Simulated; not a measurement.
Geometry relaxation, with input and output: Al36C (part 2 of 2)

Continued. System: Al36C (slab, 37 atoms in the cell). Method: DFT PBE, scalar-relativistic, plane waves, PAW, PAW set soft_1, no spin polarisation; cutoff 420 eV, 6×6×1 k-mesh, Gaussian smearing of 0.1 eV. The structure derives from a Materials Project entry. The input holds or restrains some coordinates.

Output, continued:
```
  k-point 2: bands = ["-8.0473", "-7.1151", "-6.8305", "-6.4274", "-5.8572", "-5.1875", "-5.1179", "-4.8721", "-4.5508", "-4.3396", "-3.9527", "-3.5082", "-3.2229", "-3.1765", "-3.1541", "-2.9497", "-2.9096", "-2.6229", "-2.6210", "-2.5775", "-2.2744", "-2.1382", "-1.9660", "-1.6328", "-1.5625", "-1.4165", "-1.0437", "-0.8514", "-0.6746", "-0.5023", "-0.0422", "0.0021", "0.2994", "0.4804", "0.6168", "0.6751", "0.6994", "0.8430", "0.8811", "1.0194", "1.3452", "1.3747", "1.4685", "1.6447", "1.6600", "1.8988", "1.9924", "2.0183", "2.2921", "2.4589", "2.5685", "2.7588", "2.9132", "3.0109", "3.0389", "3.1288", "3.2976", "3.4596", "3.5509", "3.6371", "3.8478", "3.8911", "4.1746", "4.2568", "4.3722", "4.4558", "4.4693", "4.4925", "4.5549", "4.8228", "4.9151", "4.9957", "5.1875", "5.2047", "5.2570", "5.3424", "5.4990", "5.5862", "5.7063", "5.8958", "5.9423", "6.0190", "6.2489", "6.3026", "6.4839", "6.6588", "6.7544", "6.9037", "6.9392", "7.1653", "7.2468", "7.2550", "7.3095"]
  k-point 6: bands = ["-7.9196", "-5.8001", "-5.7979", "-5.7811", "-5.5545", "-5.5536", "-5.4989", "-5.2052", "-5.2005", "-5.0847", "-4.6806", "-4.6726", "-4.4897", "-4.0418", "-4.0339", "-3.7364", "-3.2745", "-3.2671", "-2.8694", "-2.3505", "-2.3436", "-1.8642", "-1.3431", "-1.3381", "-0.7653", "-0.2514", "-0.2328", "-0.0693", "0.0745", "0.0766", "0.1586", "0.2606", "0.2649", "0.4012", "0.4925", "0.5270", "0.5331", "0.7951", "0.8150", "0.9359", "1.0505", "1.0553", "1.2066", "1.5453", "1.6632", "1.6857", "2.2133", "2.2175", "2.5425", "2.5662", "2.6245", "2.8823", "2.9338", "2.9666", "3.4321", "3.6337", "3.9500", "4.1656", "4.2718", "4.3785", "4.4457", "4.9700", "5.0525", "5.2277", "5.3156", "5.3301", "5.4564", "5.7758", "5.8049", "5.8247", "5.8551", "5.8588", "5.8624", "5.8823", "5.8932", "6.0343", "6.0678", "6.1337", "6.1887", "6.2427", "6.2443", "6.2892", "6.3273", "6.3511", "6.4644", "6.5938", "6.6378", "6.6572", "6.6737", "6.6762", "6.7339", "6.7544", "6.7603"]
--- Relaxed structure (4 steps of the walk, 4 accepted, 0 SCFs on fresh bases) ---
  F+E_penalty+E_count = -19595.98215483 eV   max|allowed force component| = 8.469e-3 eV/Å
  atoms:
    - { symbol: Al, position: [0.1666666666666667, 0.33333333333333337, 0.1167523311] }
    - { symbol: Al, position: [0.16666666666666669, 0.8333333333333333, 0.1167523311] }
    - { symbol: Al, position: [0.6666666666666667, 0.33333333333333337, 0.1167523311] }
    - { symbol: Al, position: [0.6666666666666667, 0.8333333333333335, 0.1167523311] }
    - { symbol: Al, position: [4.90098452308913e-17, -1.4002812922996405e-17, 0.1852090285] }
    - { symbol: Al, position: [5.551115123125783e-17, 0.5, 0.1852090285] }
    - { symbol: Al, position: [0.49999999999999994, -1.4002812922996405e-17, 0.1852090285] }
    - { symbol: Al, position: [0.5, 0.5, 0.1852090285] }
    - { symbol: Al, position: [0.3333333333333333, 0.16666666666666663, 0.2536657259] }
    - { symbol: Al, position: [0.3333333333333334, 0.6666666666666667, 0.2536657259] }
    - { symbol: Al, position: [0.8333333333333334, 0.16666666666666669, 0.2536657259] }
    - { symbol: Al, position: [0.8333333333333334, 0.6666666666666667, 0.2536657259] }
    - { symbol: Al, position: [4.90098452308913e-17, -1.4002812922996405e-17, 0.3221224232] }
    - { symbol: Al, position: [5.551115123125783e-17, 0.5, 0.3221224232] }
    - { symbol: Al, position: [0.49999999999999994, -1.4002812922996405e-17, 0.3221224232] }
    - { symbol: Al, position: [0.5, 0.5, 0.3221224232] }
    - { symbol: Al, position: [0.1666666666666667, 0.33333333333333337, 0.3899858447] }
    - { symbol: Al, position: [0.16666666666666669, 0.8333333333333333, 0.3899858447] }
    - { symbol: Al, position: [0.6666666666666667, 0.33333333333333337, 0.3899858447] }
    - { symbol: Al, position: [0.6666666666666667, 0.8333333333333335, 0.3899858447] }
    - { symbol: Al, position: [4.90098452308913e-17, -1.4002812922996405e-17, 0.4578168596] }
    - { symbol: Al, position: [5.551115123125783e-17, 0.5, 0.4578168596] }
    - { symbol: Al, position: [0.49999999999999994, -1.4002812922996405e-17, 0.4578168596] }
    - { symbol: Al, position: [0.5, 0.5, 0.4578168596] }
    - { symbol: Al, position: [0.3333333333333333, 0.16666666666666663, 0.526832505] }
    - { symbol: Al, position: [0.3333333333333334, 0.6666666666666667, 0.526832505] }
    - { symbol: Al, position: [0.8333333333333334, 0.16666666666666669, 0.526832505] }
    - { symbol: Al, position: [0.8333333333333334, 0.6666666666666667, 0.526832505] }
    - { symbol: Al, position: [4.90098452308913e-17, -1.4002812922996405e-17, 0.5950901744] }
    - { symbol: Al, position: [5.551115123125783e-17, 0.5, 0.5950901744] }
    - { symbol: Al, position: [0.49999999999999994, -1.4002812922996405e-17, 0.5950901744] }
    - { symbol: Al, position: [0.5, 0.5, 0.5950901744] }
    - { symbol: Al, position: [0.1666666666666667, 0.33333333333333337, 0.664337048] }
    - { symbol: Al, position: [0.16666666666666669, 0.8333333333333333, 0.664337048] }
    - { symbol: Al, position: [0.6666666666666667, 0.33333333333333337, 0.664337048] }
    - { symbol: Al, position: [0.6666666666666667, 0.8333333333333335, 0.664337048] }
    - { symbol: C, position: [0.5, 0.5, 0.6926183177339625] }
```

Trajectory as extended XYZ (Å, eV, eV/Å), 4 frames, from step=1 to step=4:
```
37
Lattice="5.7071 0.0000 0.0000 -2.8535 4.9425 0.0000 0.0000 0.0000 34.2606" Properties=species:S:1:pos:R:3:forces:R:3 step=1 energy=-19595.96748
Al    0.0000    1.6475    4.0000    0.0167   0.0096  -0.0344
Al   -1.4268    4.1187    4.0000    0.0000   0.0000  -0.0408
Al    2.8535    1.6475    4.0000   -0.0167   0.0096  -0.0344
Al    1.4268    4.1187    4.0000    0.0000  -0.0192  -0.0344
Al    0.0000    0.0000    6.3454   -0.0009   0.0005   0.0677
Al   -1.4268    2.4712    6.3454    0.0000  -0.0011   0.0677
Al    2.8535    0.0000    6.3454    0.0009   0.0005   0.0677
Al    1.4268    2.4712    6.3454    0.0000   0.0000   0.0326
Al    1.4268    0.8237    8.6907    0.0000   0.0068  -0.0320
Al    0.0000    3.2950    8.6907    0.0059  -0.0034  -0.0320
Al    4.2803    0.8237    8.6907    0.0000   0.0000  -0.0246
Al    2.8535    3.2950    8.6907   -0.0059  -0.0034  -0.0320
Al    0.0000    0.0000   11.0361    0.0135  -0.0078  -0.0138
Al   -1.4268    2.4712   11.0361    0.0000   0.0156  -0.0138
Al    2.8535    0.0000   11.0361   -0.0135  -0.0078  -0.0138
Al    1.4268    2.4712   11.0361    0.0000   0.0000   0.0136
Al    0.0000    1.6475   13.3611    0.0451   0.0260  -0.0086
Al   -1.4268    4.1187   13.3611    0.0000   0.0000  -0.0766
Al    2.8535    1.6475   13.3611   -0.0451   0.0260  -0.0086
Al    1.4268    4.1187   13.3611    0.0000  -0.0520  -0.0086
Al    0.0000    0.0000   15.6851   -0.0399   0.0230   0.0778
Al   -1.4268    2.4712   15.6851    0.0000  -0.0461   0.0778
Al    2.8535    0.0000   15.6851    0.0399   0.0230   0.0778
Al    1.4268    2.4712   15.6851    0.0000   0.0000  -0.0011
Al    1.4268    0.8237   18.0496    0.0000  -0.0109  -0.0553
Al    0.0000    3.2950   18.0496   -0.0095   0.0055  -0.0553
Al    4.2803    0.8237   18.0496    0.0000   0.0000  -0.0240
Al    2.8535    3.2950   18.0496    0.0095   0.0055  -0.0553
Al    0.0000    0.0000   20.3881    0.0022  -0.0013   0.0927
Al   -1.4268    2.4712   20.3881    0.0000   0.0025   0.0927
Al    2.8535    0.0000   20.3881   -0.0022  -0.0013   0.0927
Al    1.4268    2.4712   20.3881    0.0000   0.0000  -0.1433
Al    0.0000    1.6475   22.7606   -1.2642  -0.7299  -0.0740
Al   -1.4268    4.1187   22.7606    0.0000   0.0000  -0.3180
Al    2.8535    1.6475   22.7606    1.2642  -0.7299  -0.0740
Al    1.4268    4.1187   22.7606    0.0000   1.4597  -0.0740
C     1.4268    2.4712   23.6739    0.0000   0.0000   0.5225
37
Lattice="5.7071 0.0000 0.0000 -2.8535 4.9425 0.0000 0.0000 0.0000 34.2606" Properties=species:S:1:pos:R:3:forces:R:3 step=2 energy=-19595.97581
Al    0.0000    1.6475    4.0000    0.0159   0.0092  -0.0342
Al   -1.4268    4.1187    4.0000    0.0000   0.0000  -0.0411
Al    2.8535    1.6475    4.0000   -0.0159   0.0092  -0.0342
Al    1.4268    4.1187    4.0000    0.0000  -0.0183  -0.0342
Al    0.0000    0.0000    6.3454   -0.0011   0.0006   0.0678
Al   -1.4268    2.4712    6.3454    0.0000  -0.0013   0.0678
Al    2.8535    0.0000    6.3454    0.0011   0.0006   0.0678
Al    1.4268    2.4712    6.3454    0.0000   0.0000   0.0335
Al    1.4268    0.8237    8.6907    0.0000   0.0065  -0.0325
Al    0.0000    3.2950    8.6907    0.0056  -0.0033  -0.0325
Al    4.2803    0.8237    8.6907    0.0000   0.0000  -0.0246
Al    2.8535    3.2950    8.6907   -0.0056  -0.0033  -0.0325
Al    0.0000    0.0000   11.0361    0.0128  -0.0074  -0.0137
Al   -1.4268    2.4712   11.0361    0.0000   0.0148  -0.0137
Al    2.8535    0.0000   11.0361   -0.0128  -0.0074  -0.0137
Al    1.4268    2.4712   11.0361    0.0000   0.0000   0.0123
Al    0.0000    1.6475   13.3611    0.0445   0.0257  -0.0082
Al   -1.4268    4.1187   13.3611    0.0000   0.0000  -0.0755
Al    2.8535    1.6475   13.3611   -0.0445   0.0257  -0.0082
Al    1.4268    4.1187   13.3611    0.0000  -0.0513  -0.0082
Al    0.0000    0.0000   15.6851   -0.0406   0.0234   0.0767
Al   -1.4268    2.4712   15.6851    0.0000  -0.0469   0.0767
Al    2.8535    0.0000   15.6851    0.0406   0.0234   0.0767
Al    1.4268    2.4712   15.6851    0.0000   0.0000  -0.0014
Al    1.4268    0.8237   18.0496    0.0000  -0.0113  -0.0530
Al    0.0000    3.2950   18.0496   -0.0098   0.0056  -0.0530
Al    4.2803    0.8237   18.0496    0.0000   0.0000  -0.0246
Al    2.8535    3.2950   18.0496    0.0098   0.0056  -0.0530
Al    0.0000    0.0000   20.3881    0.0044  -0.0025   0.0924
Al   -1.4268    2.4712   20.3881    0.0000   0.0050   0.0924
Al    2.8535    0.0000   20.3881   -0.0044  -0.0025   0.0924
Al    1.4268    2.4712   20.3881    0.0000   0.0000  -0.1427
Al    0.0000    1.6475   22.7606   -1.1603  -0.6699  -0.0162
Al   -1.4268    4.1187   22.7606    0.0000   0.0000  -0.3148
Al    2.8535    1.6475   22.7606    1.1603  -0.6699  -0.0162
Al    1.4268    4.1187   22.7606    0.0000   1.3398  -0.0162
C     1.4268    2.4712   23.6932    0.0000   0.0000   0.3402
37
Lattice="5.7071 0.0000 0.0000 -2.8535 4.9425 0.0000 0.0000 0.0000 34.2606" Properties=species:S:1:pos:R:3:forces:R:3 step=3 energy=-19595.98216
Al    0.0000    1.6475    4.0000    0.0148   0.0085  -0.0338
Al   -1.4268    4.1187    4.0000    0.0000   0.0000  -0.0416
Al    2.8535    1.6475    4.0000   -0.0148   0.0085  -0.0338
Al    1.4268    4.1187    4.0000    0.0000  -0.0171  -0.0338
Al    0.0000    0.0000    6.3454   -0.0013   0.0008   0.0676
Al   -1.4268    2.4712    6.3454    0.0000  -0.0015   0.0676
Al    2.8535    0.0000    6.3454    0.0013   0.0008   0.0676
Al    1.4268    2.4712    6.3454    0.0000   0.0000   0.0347
Al    1.4268    0.8237    8.6907    0.0000   0.0051  -0.0331
Al    0.0000    3.2950    8.6907    0.0044  -0.0026  -0.0331
Al    4.2803    0.8237    8.6907    0.0000   0.0000  -0.0244
Al    2.8535    3.2950    8.6907   -0.0044  -0.0026  -0.0331
Al    0.0000    0.0000   11.0361    0.0120  -0.0069  -0.0128
Al   -1.4268    2.4712   11.0361    0.0000   0.0138  -0.0128
Al    2.8535    0.0000   11.0361   -0.0120  -0.0069  -0.0128
Al    1.4268    2.4712   11.0361    0.0000   0.0000   0.0109
Al    0.0000    1.6475   13.3611    0.0437   0.0253  -0.0081
Al   -1.4268    4.1187   13.3611    0.0000   0.0000  -0.0742
Al    2.8535    1.6475   13.3611   -0.0437   0.0253  -0.0081
Al    1.4268    4.1187   13.3611    0.0000  -0.0505  -0.0081
Al    0.0000    0.0000   15.6851   -0.0418   0.0241   0.0748
Al   -1.4268    2.4712   15.6851    0.0000  -0.0482   0.0748
Al    2.8535    0.0000   15.6851    0.0418   0.0241   0.0748
Al    1.4268    2.4712   15.6851    0.0000   0.0000  -0.0015
Al    1.4268    0.8237   18.0496    0.0000  -0.0112  -0.0488
Al    0.0000    3.2950   18.0496   -0.0097   0.0056  -0.0488
Al    4.2803    0.8237   18.0496    0.0000   0.0000  -0.0254
Al    2.8535    3.2950   18.0496    0.0097   0.0056  -0.0488
Al    0.0000    0.0000   20.3881    0.0075  -0.0044   0.0910
Al   -1.4268    2.4712   20.3881    0.0000   0.0087   0.0910
Al    2.8535    0.0000   20.3881   -0.0075  -0.0044   0.0910
Al    1.4268    2.4712   20.3881    0.0000   0.0000  -0.1427
Al    0.0000    1.6475   22.7606   -0.9798  -0.5657   0.0912
Al   -1.4268    4.1187   22.7606    0.0000   0.0000  -0.3074
Al    2.8535    1.6475   22.7606    0.9798  -0.5657   0.0912
Al    1.4268    4.1187   22.7606    0.0000   1.1313   0.0912
C     1.4268    2.4712   23.7295    0.0000   0.0000   0.0074
37
Lattice="5.7071 0.0000 0.0000 -2.8535 4.9425 0.0000 0.0000 0.0000 34.2606" Properties=species:S:1:pos:R:3:forces:R:3 step=4 energy=-19595.98216
Al    0.0000    1.6475    4.0000    0.0148   0.0086  -0.0338
Al   -1.4268    4.1187    4.0000    0.0000   0.0000  -0.0416
Al    2.8535    1.6475    4.0000   -0.0148   0.0086  -0.0338
Al    1.4268    4.1187    4.0000    0.0000  -0.0171  -0.0338
Al    0.0000    0.0000    6.3454   -0.0013   0.0008   0.0676
Al   -1.4268    2.4712    6.3454    0.0000  -0.0015   0.0676
Al    2.8535    0.0000    6.3454    0.0013   0.0008   0.0676
Al    1.4268    2.4712    6.3454    0.0000   0.0000   0.0347
Al    1.4268    0.8237    8.6907    0.0000   0.0051  -0.0331
Al    0.0000    3.2950    8.6907    0.0044  -0.0026  -0.0331
Al    4.2803    0.8237    8.6907    0.0000   0.0000  -0.0244
Al    2.8535    3.2950    8.6907   -0.0044  -0.0026  -0.0331
Al    0.0000    0.0000   11.0361    0.0120  -0.0069  -0.0128
Al   -1.4268    2.4712   11.0361    0.0000   0.0138  -0.0128
Al    2.8535    0.0000   11.0361   -0.0120  -0.0069  -0.0128
Al    1.4268    2.4712   11.0361    0.0000   0.0000   0.0109
Al    0.0000    1.6475   13.3611    0.0437   0.0253  -0.0081
Al   -1.4268    4.1187   13.3611    0.0000   0.0000  -0.0742
Al    2.8535    1.6475   13.3611   -0.0437   0.0253  -0.0081
Al    1.4268    4.1187   13.3611    0.0000  -0.0505  -0.0081
Al    0.0000    0.0000   15.6851   -0.0418   0.0241   0.0748
Al   -1.4268    2.4712   15.6851    0.0000  -0.0482   0.0748
Al    2.8535    0.0000   15.6851    0.0418   0.0241   0.0748
Al    1.4268    2.4712   15.6851    0.0000   0.0000  -0.0015
Al    1.4268    0.8237   18.0496    0.0000  -0.0112  -0.0488
Al    0.0000    3.2950   18.0496   -0.0097   0.0056  -0.0488
Al    4.2803    0.8237   18.0496    0.0000   0.0000  -0.0254
Al    2.8535    3.2950   18.0496    0.0097   0.0056  -0.0488
Al    0.0000    0.0000   20.3881    0.0075  -0.0043   0.0911
Al   -1.4268    2.4712   20.3881    0.0000   0.0087   0.0911
Al    2.8535    0.0000   20.3881   -0.0075  -0.0043   0.0911
Al    1.4268    2.4712   20.3881    0.0000   0.0000  -0.1427
Al    0.0000    1.6475   22.7606   -0.9802  -0.5659   0.0910
Al   -1.4268    4.1187   22.7606    0.0000   0.0000  -0.3074
Al    2.8535    1.6475   22.7606    0.9802  -0.5659   0.0910
Al    1.4268    4.1187   22.7606    0.0000   1.1319   0.0910
C     1.4268    2.4712   23.7295    0.0000   0.0000   0.0085
```

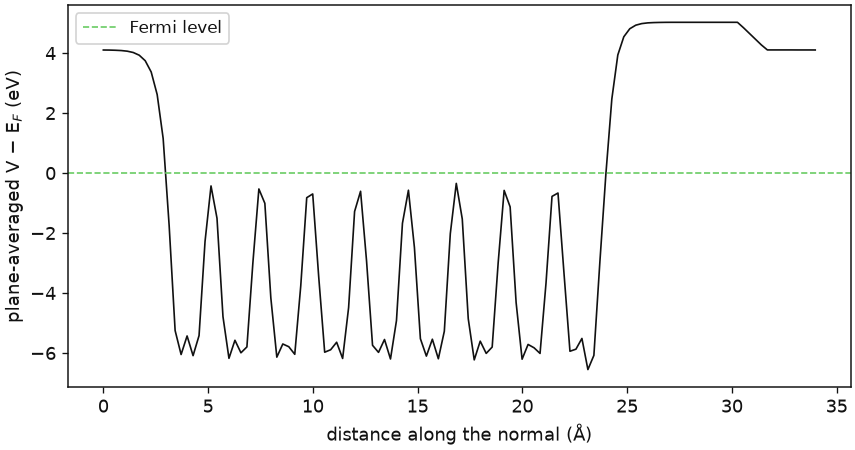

Plane average of the electrostatic potential energy of an electron across the cell, from the Fermi level. The vacuum level lies 5.02 eV above the Fermi level on the upper side and 4.10 eV on the lower.

The run was set up as follows.

Input:
```yaml
crystal:
  lattice:
    - [5.707086311, 0.0, 0.0]
    - [-2.8535431555, 4.9424817269, 0.0]
    - [0.0, 0.0, 34.2605578988]
  atoms:
    - { symbol: Al, position: [0.1666666667, 0.3333333333, 0.1167523311] }
    - { symbol: Al, position: [0.1666666667, 0.8333333333, 0.1167523311] }
    - { symbol: Al, position: [0.6666666667, 0.3333333333, 0.1167523311] }
    - { symbol: Al, position: [0.6666666667, 0.8333333333, 0.1167523311] }
    - { symbol: Al, position: [0.0, 0.0, 0.1852090285] }
    - { symbol: Al, position: [0.0, 0.5, 0.1852090285] }
    - { symbol: Al, position: [0.5, 0.0, 0.1852090285] }
    - { symbol: Al, position: [0.5, 0.5, 0.1852090285] }
    - { symbol: Al, position: [0.3333333333, 0.1666666667, 0.2536657259] }
    - { symbol: Al, position: [0.3333333333, 0.6666666667, 0.2536657259] }
    - { symbol: Al, position: [0.8333333333, 0.1666666667, 0.2536657259] }
    - { symbol: Al, position: [0.8333333333, 0.6666666667, 0.2536657259] }
    - { symbol: Al, position: [0.0, 0.0, 0.3221224232] }
    - { symbol: Al, position: [0.0, 0.5, 0.3221224232] }
    - { symbol: Al, position: [0.5, 0.0, 0.3221224232] }
    - { symbol: Al, position: [0.5, 0.5, 0.3221224232] }
    - { symbol: Al, position: [0.1666666667, 0.3333333333, 0.3899858447] }
    - { symbol: Al, position: [0.1666666667, 0.8333333333, 0.3899858447] }
    - { symbol: Al, position: [0.6666666667, 0.3333333333, 0.3899858447] }
    - { symbol: Al, position: [0.6666666667, 0.8333333333, 0.3899858447] }
    - { symbol: Al, position: [0.0, 0.0, 0.4578168596] }
    - { symbol: Al, position: [0.0, 0.5, 0.4578168596] }
    - { symbol: Al, position: [0.5, 0.0, 0.4578168596] }
    - { symbol: Al, position: [0.5, 0.5, 0.4578168596] }
    - { symbol: Al, position: [0.3333333333, 0.1666666667, 0.526832505] }
    - { symbol: Al, position: [0.3333333333, 0.6666666667, 0.526832505] }
    - { symbol: Al, position: [0.8333333333, 0.1666666667, 0.526832505] }
    - { symbol: Al, position: [0.8333333333, 0.6666666667, 0.526832505] }
    - { symbol: Al, position: [0.0, 0.0, 0.5950901744] }
    - { symbol: Al, position: [0.0, 0.5, 0.5950901744] }
    - { symbol: Al, position: [0.5, 0.0, 0.5950901744] }
    - { symbol: Al, position: [0.5, 0.5, 0.5950901744] }
    - { symbol: Al, position: [0.1666666667, 0.3333333333, 0.664337048] }
    - { symbol: Al, position: [0.1666666667, 0.8333333333, 0.664337048] }
    - { symbol: Al, position: [0.6666666667, 0.3333333333, 0.664337048] }
    - { symbol: Al, position: [0.6666666667, 0.8333333333, 0.664337048] }
    - { symbol: C, position: [0.5, 0.5, 0.6909964512] }
basis:
  ecutwfc: 420
kpoints:
  mp_grid: { grid: [6, 6, 1] }
hamiltonian:
  xc: pbe
  pseudopotentials: { kind: paw, paw: { folder: soft_1 } }
scf:
  occupations: { method: gaussian, width: 0.1 }
output:
  forces: true
  eigenvalues: true
relax:
  adjacent_minimum: "off"
  f_tol: 0.025
  max_steps: 16
  constraints:
    - { sites: [0, 1, 2, 3, 4, 5, 6, 7, 8, 9, 10, 11, 12, 13, 14, 15, 16, 17, 18, 19, 20, 21, 22, 23, 24, 25, 26, 27, 28, 29, 30, 31, 32, 33, 34, 35] }
    - { sites: [36], fix: xy }
efield:
  axis: 3
  dipole_correction: true
  ramp_width: 0.04
```

Launch command:
```bash
dft run input.yaml --threads 4 --pin off --max-ram 12288MiB --backend cpu --events-out ev --progress --plain --runs-dir out
```

Summary:

| quantity | value |
| --- | --- |
| outcome | converged under the restraints of the input |
| electrons treated | 112 |
| free energy | −19595.9822 eV |
| work function, top face | 5.02 eV |
| work function, bottom face | 4.10 eV |
| Fermi energy | 3.219 eV |
| gap on the k-point mesh | none (metallic) |
| final volume | 966.39 Å³ |
| work function (upper face) | 5.02 eV |
| largest force (length of the vector) at the end, held atoms and coordinates included | 1.136 eV/Å |
| hardware | 4 threads of Arm Neoverse V1, 24 GiB of memory available, shared host |
| wall time | 80 s (CPU time 5 min) |
| peak memory | 2.1 GiB |
